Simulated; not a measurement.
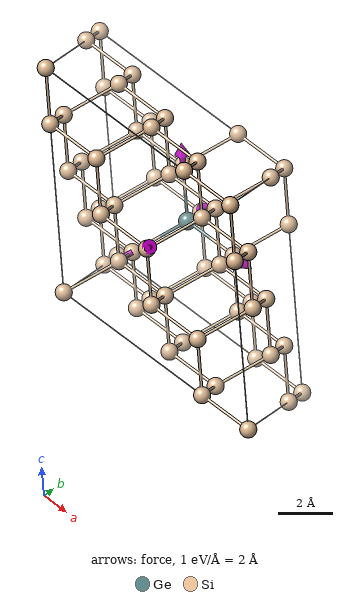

Starting geometry of a defect cell of composition Si31Ge with the computed forces as purple arrows. Style: ball-and-stick. Shown: the cell of the calculation, slightly off an axis.

Level of theory: DFT PBE, scalar-relativistic, plane waves, PAW. Set-up: plane-wave cutoff 420 eV; k-point mesh 2 × 2 × 2; occupations gaussian; smearing width 0.02 eV; mesh shifted by (0.5, 0.5, 0.5); no spin polarisation; atoms relaxed in a fixed cell; force threshold 0.03 eV/Å; at most 40 steps.

Is this structure relaxed? If not, where do the atoms go?

It isn't relaxed: the largest force vector, on Si atoms, is 0.48 eV/Å. The atoms end up moving mostly along the starting forces (cosine between the two patterns 0.91). The energy falls by 37.1 meV per cell of the calculation in 2 geometry steps. The largest force component goes from 0.27 to 0.0037 eV/Å. The largest moves, 0.040 Å, are those of Si atoms. Ge stays in place. The cell stays as it was. Near-neighbour distances that change, for instance: Ge–Si 2.369 → 2.408 Å, Si–Si 2.369 → 2.365 Å. The run took 10 s on 8 threads of Arm Neoverse V1, on a shared host, peak memory 1 GiB.
